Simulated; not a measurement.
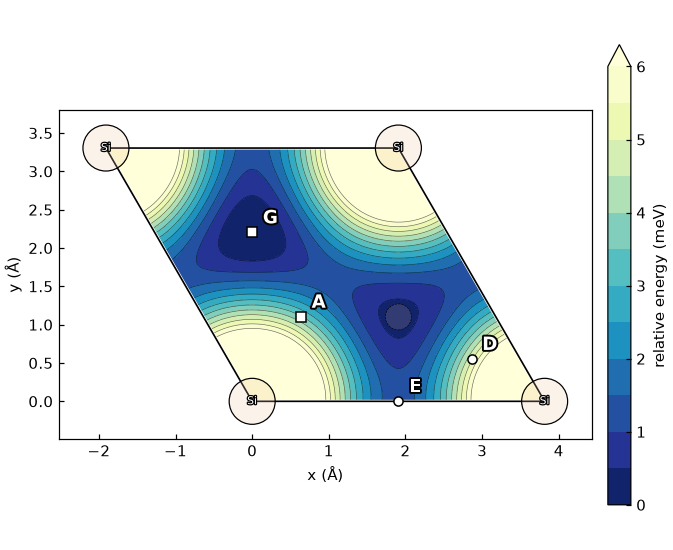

CO on a Si(001) slab cut from the P6_3/mmc phase, its upper half relaxed before the scan (32 atoms of substrate and one adsorbate in a 2 × 2 cell). 
- CO (O end down) is moved over the surface cell at a fixed height above a rigid substrate; the origin of the map has the adsorbate above Si29; the height is held at 3.70 Å.
- Places are given modulo a cell vector. The map is drawn in real space over the plane of the surface.
- The scan uses a 6 × 6 grid; 10 points were computed and 26 follow by symmetry.
- Places are given in fractions of the 1 × 1 surface cell.
- Energies are in meV, from the lowest grid point.
- At a fixed height the lowest place need not be the adsorption site.
- These are results of an electronic-structure code, DFT PBE+D3(BJ), scalar-relativistic, plane waves, PAW, not measurements. Settings: cutoff 420 eV, k-mesh 6×6×1, gaussian smearing 0.05 eV, no spin polarisation.

Drawn: filled contours, labelled circles for the atoms of the top layer and small ones for the second layer, the outline of one cell of the plane, one colour for all values above the top of the scale, lettered points. Between grid points the surface is interpolated.

Question: What kind of point is each of A, D, E, G: minimum, saddle, maximum or slope?

Answer: A: on a slope; D: on a slope; E: saddle point; G: minimum. (In these two coordinates alone; a stationary point may lie a little off the grid point.)

Question: Rank the lettered points by energy, lowest first.

Answer: G (0.0 meV), E (1.2 meV), A (3.6 meV), D (4.9 meV).

PAW datasets: the set soft_1.

Timing: the run behind this (34 atoms in its input) needed 28 min on 2 threads of Arm Neoverse V2. Command: `dft run input.yaml --threads 2 --pin off --max-ram 6144MiB --backend cpu --events-out ev --progress --plain --runs-dir out`. The host was shared, so the time is rough. The program was a development build.
